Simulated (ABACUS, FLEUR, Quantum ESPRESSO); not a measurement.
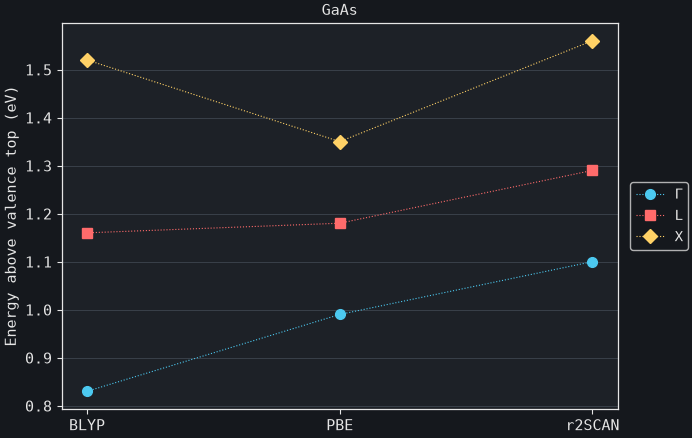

Lowest conduction level at each named k point, counted from the valence-band top at Γ, by several methods on one cell of zincblende GaAs, space group F-43m, 2 atoms in the primitive cell; cubic a = 5.538 Å. All runs are without spin-orbit coupling and carry no moments. The cell is at 9 GPa in PBE.

```csv
method,program,Γ (eV),L (eV),X (eV)
BLYP,FLEUR,0.83,1.16,1.52
PBE,ABACUS,0.99,1.18,1.35
r2SCAN,Quantum ESPRESSO,1.10,1.29,1.56
```

> Estimate the SCAN values. It was run as: SCAN, all-electron, 8×8×8 k mesh, Fermi-Dirac smearing of 0.05 eV (FLEUR).

A meta-GGA of this kind opens the gap over the LDA and GGA values shown, the highest of which is 0.99 eV (PBE) at Γ. SCAN gives 1.27 eV at Γ, 1.42 eV at L and 1.54 eV at X, which is +0.28 eV from PBE at Γ.

> How do the methods rank at Γ?

From low to high: BLYP 0.83, PBE 0.99, r2SCAN 1.10, SCAN 1.27 eV.

> Do the methods agree on which of these conduction levels is lowest?

Yes: all put it at Γ.

Settings. BLYP: all-electron, 8×8×8 k mesh, Fermi-Dirac smearing of 0.05 eV (FLEUR MaX-R8.1 (later development tree)). PBE: PseudoDojo NC SR 0.4.1 PBE standard, 8×8×8 k mesh, 1143 eV cutoff, Fermi-Dirac smearing of 0.05 eV (ABACUS 3.10.1). r2SCAN: SG15 PBE 1.2, 6×6×6 k mesh, 1197 eV cutoff, Fermi-Dirac smearing of 0.05 eV (Quantum ESPRESSO).

These are four of the 18 methods that were run on this cell. Runs that lie over 0.07 eV from the median of the programs for their method weren't drawn. The runs come from different programs and meshes, which adds differences of its own. Spin-orbit coupling is left out, which matters for As. LDA, GGA and most meta-GGA functionals understate gaps. r2SCAN: the potentials were made for another functional. SCAN: the meta-GGA is that of a development version, with a GGA for the radial functions and cores and without core tails.

Wall times with 2 atoms in the input: r2SCAN single point in Quantum ESPRESSO, 4.3 min on 2 MPI ranks. The hosts were shared with other jobs. Quantum ESPRESSO was version 7.5.
